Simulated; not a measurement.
**W8S16F (slab): density, localisation and related maps**

```
CELL_PARAMETERS angstrom
6.31441 0.00000 0.00000
-3.15720 5.46844 0.00000
0.00000 0.00000 28.18457
ATOMIC_POSITIONS crystal
S 0.66667 0.33333 0.30158
S 0.66667 0.83333 0.30158
S 0.16667 0.33333 0.30158
S 0.16667 0.83333 0.30158
W 0.33333 0.16667 0.35740
W 0.33333 0.66667 0.35740
W 0.83333 0.16667 0.35740
W 0.83333 0.66667 0.35740
S 0.66667 0.33333 0.41318
S 0.66667 0.83333 0.41318
S 0.16667 0.33333 0.41318
S 0.16667 0.83333 0.41318
S 0.00000 0.50000 0.51516
S 0.00010 0.00005 0.51722
S 0.49995 0.49990 0.51722
S 0.49995 0.00005 0.51722
W 0.67174 0.33587 0.57290
W 0.66667 0.83333 0.57289
W 0.16413 0.33587 0.57290
W 0.16413 0.82826 0.57290
S 0.00000 0.50000 0.62715
S 0.00036 0.00018 0.62880
S 0.49982 0.49964 0.62880
S 0.49982 0.00018 0.62880
F 0.00000 0.50000 0.69121
```

The program warned that a starting moment wasn't kept; spin-polarised, but the moments vanished.

Theory: DFT PBE+D3(BJ), scalar-relativistic, plane waves, PAW.

In a PAW calculation such maps are meaningful between the atoms, not at the nuclei.

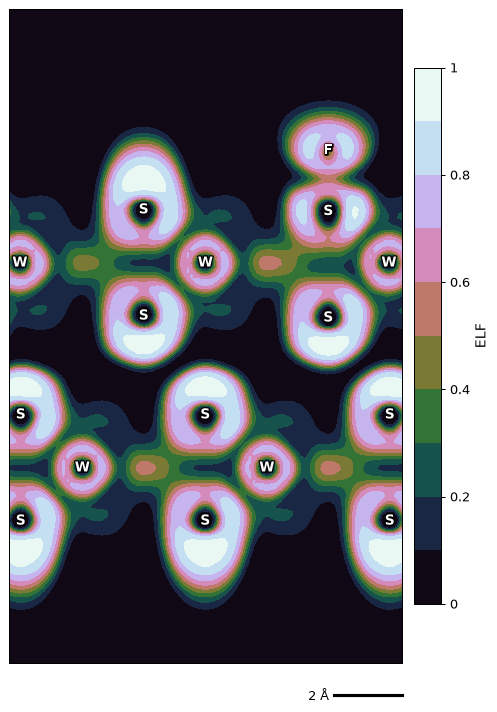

Figure 1. Electron localisation function on the (110) plane of the calculation cell, a cut from vacuum to vacuum.

> Describe what can be read from this map.

The section cuts through S, W and F sites. S–F (1.81 Å): the ELF peaks at about 0.70 between the atoms. W–S (2.36 Å): the ELF peaks at about 0.85 in the valence shell of S, 0.8 Å from its nucleus, and is about 0.45 at the midpoint. W–S (2.41 Å): the ELF peaks at about 0.85 in the valence shell of S, 0.8 Å from its nucleus, and is about 0.50 at the midpoint. The ELF also peaks beside F, away from the bonds: lone-pair regions. The features right at W lie inside the PAW spheres, where the map follows smoothed inner orbitals and isn't to be read closely.

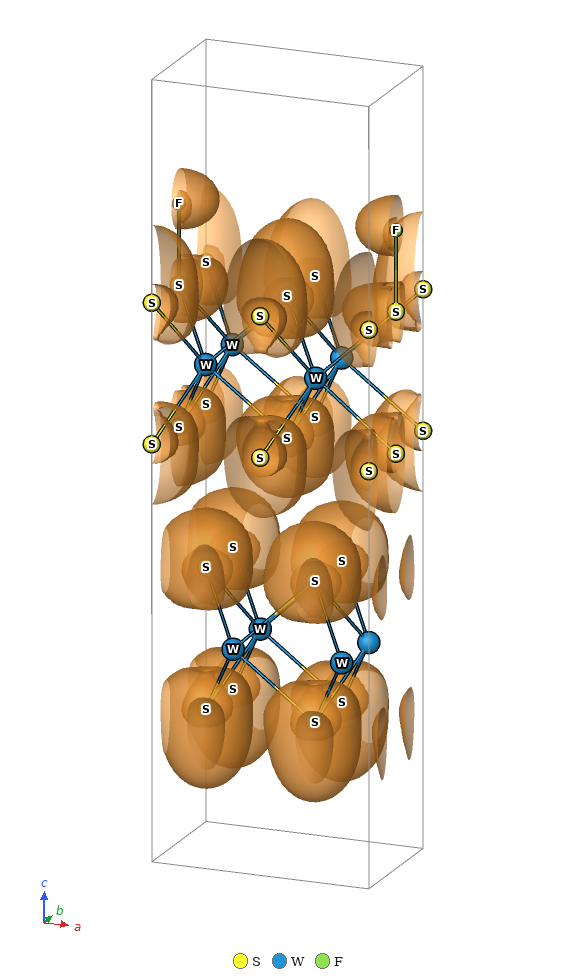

Figure 2. Isosurface of the ELF at 0.7 (orange), seen slightly off an axis. Core shells and regions of very low density are left out. Sticks mark near contacts.

> Describe the localisation domains.

The surface consists of one region wrapped around F (its valence shell) and 16 regions wrapped around S (the valence shell of each), counted in one cell of 25 atoms. Counts are for one cell; the picture repeats the cell along the surface.

> Metal or insulator at this level of theory?

It has no gap at the Fermi level in this calculation.

Timing: the PBE+D3(BJ) relaxation behind this (25 atoms in its input) took 9.3 min on 4 threads of Intel Xeon Platinum 8259CL (Skylake/Cascade Lake), with a peak memory of 3.4 GiB. Launch command: `dft run input.yaml --threads 4 --pin off --max-ram 10240MiB --backend cpu --events-out ev --progress --plain --runs-dir out`. The host was shared, so the time is rough. The program was a development build.
